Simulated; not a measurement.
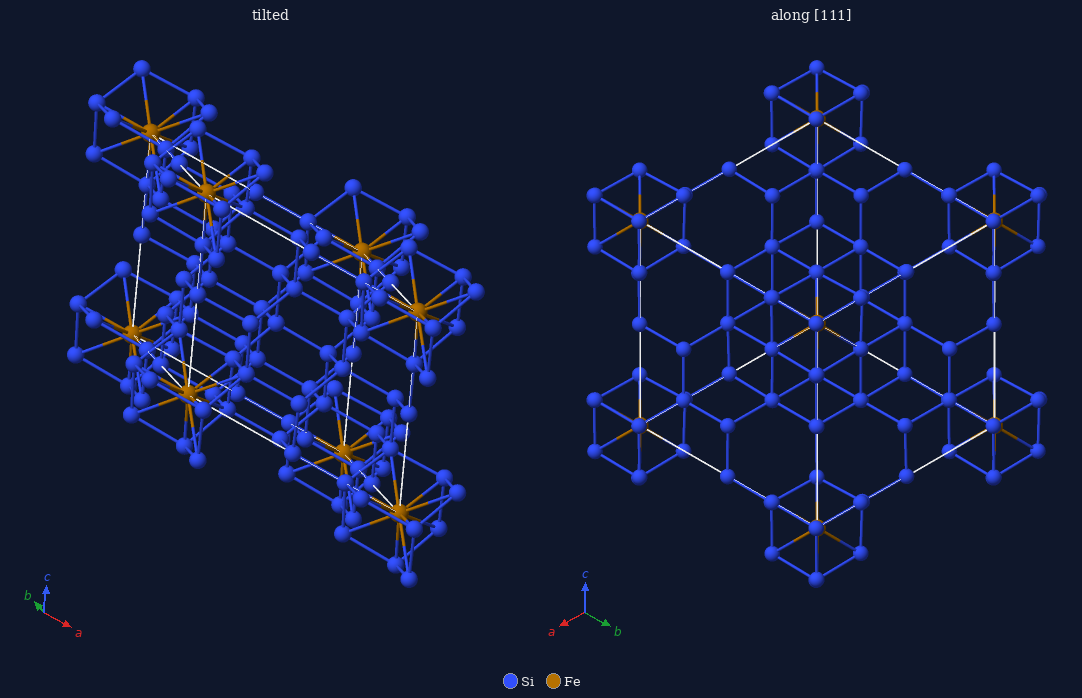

Ball-and-stick representation of a periodic structure, projected slightly off an axis and along [111]. The parallelepiped is the simulation cell. A few atoms beyond the faces are included. Cell: a = 9.356 Å, b = 9.356 Å, c = 9.356 Å, α = 109.47°, β = 109.47°, γ = 109.47°.

Notes on the structure:

- The stoichiometry is FeSi32.
- The cell has 33 atoms, namely 1 Fe, 32 Si.
- Every Fe atom has ten Si at about 2.4 to 2.7 Å as neighbours.
- The bonds build a three-dimensional framework.

The cell started as a structure listed in the Materials Project, repeated into a supercell with a point defect put in. Later steps of the study changed the cell or its atoms. A calculation with the program used it as input.

Run time: the LDA path search behind this (33 atoms in its input) took 3.2 min (wall time) on 8 threads of AMD EPYC 9R45 (Zen 5), with a peak memory of 5.4 GiB. The host was shared, and the program was a development build.
